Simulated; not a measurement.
# WO3 (slab): what the fields show

Input

```
crystal:
  lattice:
    - [4.0145958818, 0.0, 0.0]
    - [0.0, 5.3429800228, 0.0]
    - [0.0, 0.0, 24.35021504]
  atoms:
    - { symbol: O, position: [0.0, 0.75, 0.3080054935] }
    - { symbol: O, position: [0.0, 0.25, 0.3080054935] }
    - { symbol: W, position: [0.0686387773, 0.0, 0.3628610668] }
    - { symbol: O, position: [0.5049758087, 0.0, 0.3628610668] }
    - { symbol: O, position: [0.0, 0.75, 0.4177166401] }
    - { symbol: O, position: [0.0, 0.25, 0.4177166401] }
    - { symbol: W, position: [0.9313612227, 0.5, 0.4725722134] }
    - { symbol: O, position: [0.4950241913, 0.5, 0.4725722134] }
    - { symbol: O, position: [0.0, 0.75, 0.5274277866] }
    - { symbol: O, position: [0.0, 0.25, 0.5274277866] }
    - { symbol: W, position: [0.0686387773, 0.0, 0.5822833599] }
    - { symbol: O, position: [0.5049758087, 0.0, 0.5822833599] }
    - { symbol: O, position: [0.0, 0.75, 0.6371389332] }
    - { symbol: O, position: [0.0, 0.25, 0.6371389332] }
    - { symbol: W, position: [0.9313612227, 0.5, 0.6919945065] }
    - { symbol: O, position: [0.4950241913, 0.5, 0.6919945065] }
basis:
  ecutwfc: 420
kpoints:
  mp_grid: { grid: [7, 5, 1] }
hamiltonian:
  xc: pbe
scf:
  occupations: { method: gaussian, width: 0.05 }
output:
  forces: true
  eigenvalues: true
  write_density: true
  write_potential: true
  elf: true
  volumetric_format: npy
relax:
  adjacent_minimum: "off"
  f_tol: 0.02
  max_steps: 60
efield:
  axis: 3
  dipole_correction: true
  ramp_width: 0.04
```

Command:

```sh
dft run input.yaml --threads 4 --pin off --max-ram 9216MiB --backend cpu --events-out ev --progress --plain --runs-dir out
```

The fields are those of the run's last geometry, not of the input's.

The calculation used DFT PBE, scalar-relativistic, plane waves, PAW.

The density is the valence pseudo-density of a PAW calculation; it isn't the true density close to the nuclei.

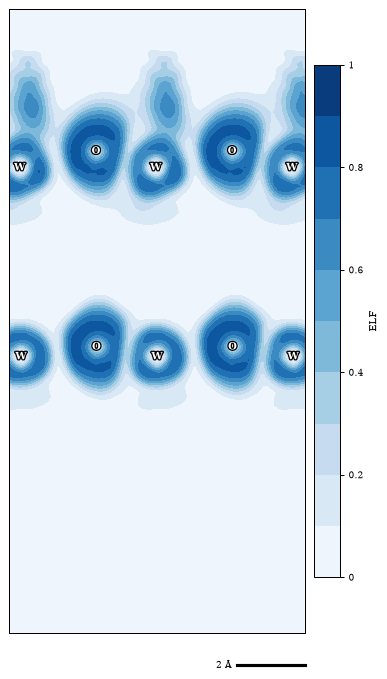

Figure 1. ELF on the (010) plane of the calculation cell, a cut from vacuum to vacuum.

Interpret the plot.

- Atoms in the plane: W and O.
- W–O (1.80 Å): the ELF peaks at about 0.75 in the valence shell of O, 0.5 Å from its nucleus, and drops to about 0.30 between the two atoms.
- The features right at W lie inside the PAW spheres, where the map follows smoothed inner orbitals and isn't to be read closely.

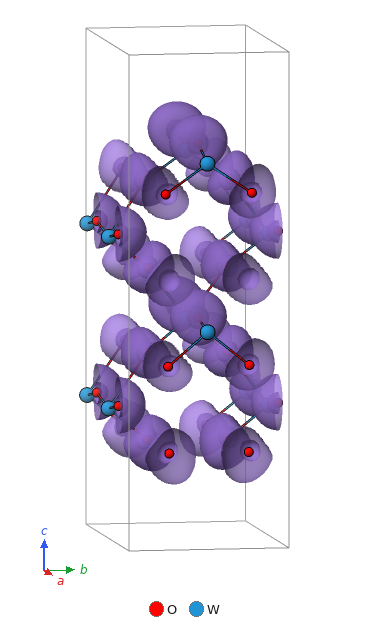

Figure 2. Isosurface of the electron localisation function at 0.7 (purple), seen slightly off an axis. Core shells and regions of very low density are left out. Sticks mark near contacts.

What do the ELF domains correspond to?

The ELF exceeds this value in twelve regions wrapped around O (the valence shell of each), counted in one cell of 16 atoms. Counts are for one cell; the picture repeats the cell along the surface. Along the contacts the grid gives the following. W–O (1.75 Å): the ELF peaks at about 0.80 in the valence shell of O, 0.5 Å from its nucleus, and drops to about 0.35 between the two atoms.

Does the calculation make it a metal, or give it a gap?

It is gapless in this calculation (a metal or semimetal).

Run time: the PBE relaxation behind this (16 atoms in its input) took 3.2 min of wall time on 4 threads of Arm Neoverse V2, with a peak memory of 1.3 GiB. The host was shared, and the program was a development build.
